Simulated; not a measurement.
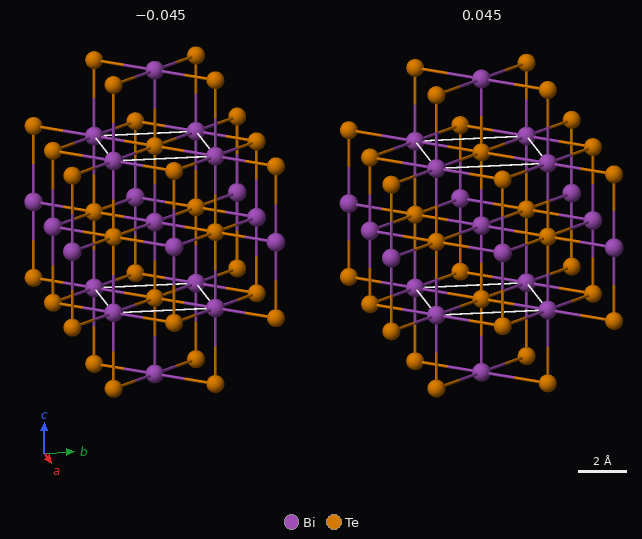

Crystalline BiTe (set up in Fm-3m), under biaxial strain in the a–b plane (c relaxed, atoms fixed by symmetry), with energies (extrapolated to zero smearing) counted from the relaxed crystal, which is the row at zero; the cubic crystal is set up in a tetragonal cell with a = a(cubic)/√2 and c = a(cubic). The picture shows the first and the last member. The picture is a ball-and-stick view of the cell of the calculation, seen slightly off an axis.

Computed with an electronic-structure code: DFT PBE, scalar-relativistic, plane waves, PAW. (plane-wave cutoff 420 eV; k-point mesh 12 × 12 × 8; occupations gaussian; smearing width 0.1 eV; no spin polarisation; force threshold 0.008 eV/Å)

| strain | energy (meV/atom) | a (Å) | c (Å) |
| --- | --- | --- | --- |
| −0.045 | 62.30 | 4.391 | 6.637 |
| −0.03 | 27.31 | 4.460 | 6.557 |
| −0.015 | 6.30 | 4.529 | 6.522 |
| 0.0 | 0.00 | 4.598 | 6.502 |
| 0.015 | 5.77 | 4.667 | 6.472 |
| 0.03 | ? | ? | ? |
| 0.045 | 43.61 | 4.805 | 6.409 |

**Fill in the missing row.**

A parabola through three neighbouring rows (0.0, 0.015, 0.045) gives, with Lagrange weights, (−0.3333)(0.00) + (1.0000)(5.77) + (0.3333)(43.61) = 20.31 meV/atom. The calculation gives 20.96 meV/atom (a = 4.736 Å, c = 6.442 Å). The estimate is 0.65 meV/atom too low. From the first member to the last: Bi–Te 3.105 → 3.397 Å, Bi–Te 3.318 → 3.204 Å.

The whole series:

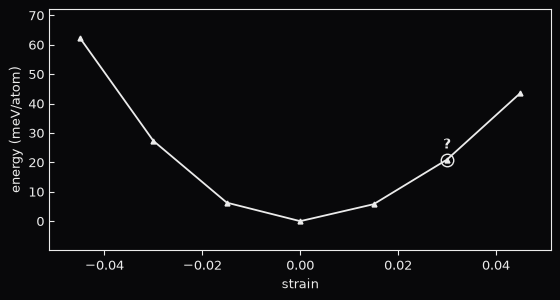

Whether another phase lies lower wasn't checked.

Wall-clock times with 4 atoms in the input, where recorded: PBE single point, 47 s on one thread of Arm Neoverse V1; PBE cell relaxation (6 runs), 96 s to 2.6 min each on one thread of AMD EPYC 7R43 (Zen 3). Launch command: `dft run input.yaml --threads 1 --pin off --max-ram 2560MiB --backend cpu --events-out ev --progress --plain --runs-dir out`. The times give a sense of scale, and aren't a controlled comparison. The hosts were shared with other jobs. The program was a development build.
